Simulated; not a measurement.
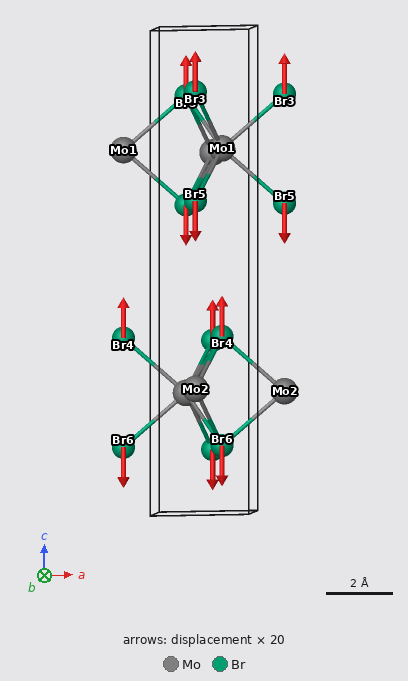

A relaxation of solid MoBr2 (a generated structure, set up in P6_3/mmc) (coarse preliminary run). The starting structure is drawn; red arrows show the displacements (the part carried along by the change of the cell is left out), 20 times their true length.

A ball-and-stick model of the cell of the calculation, seen from a free direction.

Case: Se → Br on all its sites, cell and atoms relaxed.

Method: DFT PBE, scalar-relativistic, plane waves, PAW.

Input
```yaml
crystal:
  lattice:
    - [3.3209296322, 0.0, 0.0]
    - [-1.6604648161, 2.8760094257, 0.0]
    - [0.0, 0.0, 14.8269639092]
  atoms:
    - { symbol: Mo, position: [0.6666666667, 0.3333333333, 0.75], spin: 1.17 }
    - { symbol: Mo, position: [0.3333333333, 0.6666666667, 0.25], spin: 1.17 }
    - { symbol: Br, position: [0.3333333333, 0.6666666667, 0.8625458242] }
    - { symbol: Br, position: [0.6666666667, 0.3333333333, 0.3625458242] }
    - { symbol: Br, position: [0.3333333333, 0.6666666667, 0.6374541758] }
    - { symbol: Br, position: [0.6666666667, 0.3333333333, 0.1374541758] }
basis:
  ecutwfc: 420
kpoints:
  mp_grid: { grid: [6, 6, 2] }
hamiltonian:
  xc: pbe
scf:
  occupations: { method: gaussian, width: 0.1 }
output:
  forces: true
  stress: true
  eigenvalues: true
  populations: true
magnetization:
  spin_polarized: true
relax:
  adjacent_minimum: "off"
  f_tol: 0.05
  max_steps: 60
  cell: { stress_tol: 0.5 }
```

Run as
```bash
dft run input.yaml --threads 1 --pin off --max-ram 2560MiB --backend cpu --events-out ev --progress --plain --runs-dir out
```

Q: Which element moves most?

A: Bromine: up to 0.062 Å, against 0.000 Å for molybdenum.

Q: What happened in the run?

A: The largest moves relative to the cell, 0.062 Å, are those of Br3, Br4, Br5 and Br6. Br4 goes along +c. Mo stays in place. Cell: a = b 3.321 → 3.491 Å (+5.1 %), c 14.827 → 15.001 Å (+1.2 %). Volume +11.8 %. Near-neighbour distances that change, for instance: Mo1–Br3 2.542 → 2.670 Å. The space group stays P6_3/mmc (No. 194). The energy falls by 119 meV per atom in 4 accepted moves (5 points after the start). Largest force component: 1.9 eV/Å at the start, 0.0075 eV/Å at the end. Pressure: 11.64 GPa at the start and 0.10 GPa at the end. The SCF was repeated once at an unchanged geometry on a basis and grid sized afresh for the cell, which shifted the energy by 0.3 meV per atom at most. The run may lie on a higher electronic state than the lowest, so the end point isn't shown to be the ground-state structure.

Cost: the PBE cell relaxation behind this (6 atoms in its input) took 42 s of wall time on one thread of Intel Xeon 6975P-C (Granite Rapids), with a peak memory of 0.52 GiB. The host was shared, so the time is rough. The program was a development build.
